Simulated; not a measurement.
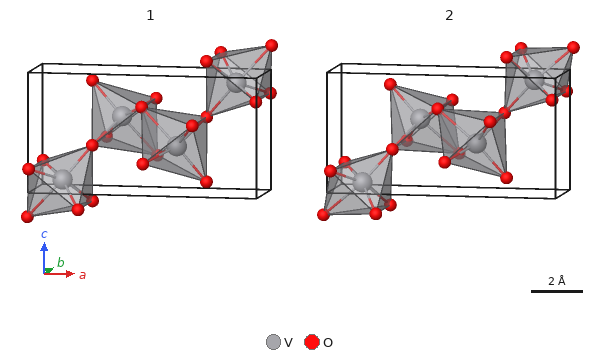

Two geometries of crystalline VO₂ (a generated structure, set up in Pnma), drawn at one scale. One is the start of a relaxation, the other its converged end. Style: polyhedral. Shown: the cell of the calculation, slightly off an axis.

Theory: DFT, PBE, plane-wave PAW, default files, scalar-relativistic, frozen cores. Settings: plane-wave cutoff 420 eV; k-point mesh 4 × 12 × 8; occupations fermi dirac; smearing width 0.05 eV; collinear spin; potentials kind: paw, frozen_core: stored; atoms relaxed in a fixed cell; force threshold 0.02 eV/Å; at most 60 steps.

Q: Which one is relaxed?

A: Structure 1 is the relaxed one. After 5 geometry steps the energy has fallen by 17.2 meV per atom. Largest force component: 0.83 eV/Å at the start, 0.0057 eV/Å at the end. The largest moves, 0.17 Å, are those of O atoms. By element the largest moves are O 0.17 Å, V 0.11 Å. The cell stays as it was. Some distances before and after: O–V 1.845 → 1.880 Å, O–V 1.801 → 1.829 Å, O–V 2.055 → 2.077 Å, O–V 1.968 → 1.976 Å. Bond angles that change, for instance: O–V–O 172.5° → 177.6°, V–O–V 102.1° → 99.5°, O–V–O 102.1° → 99.5°. The space group stays Pnma (No. 62). Cost: 50 s on 4 threads of AMD EPYC 9R45 (Zen 5), with other jobs on the host, peak memory 1.7 GiB.
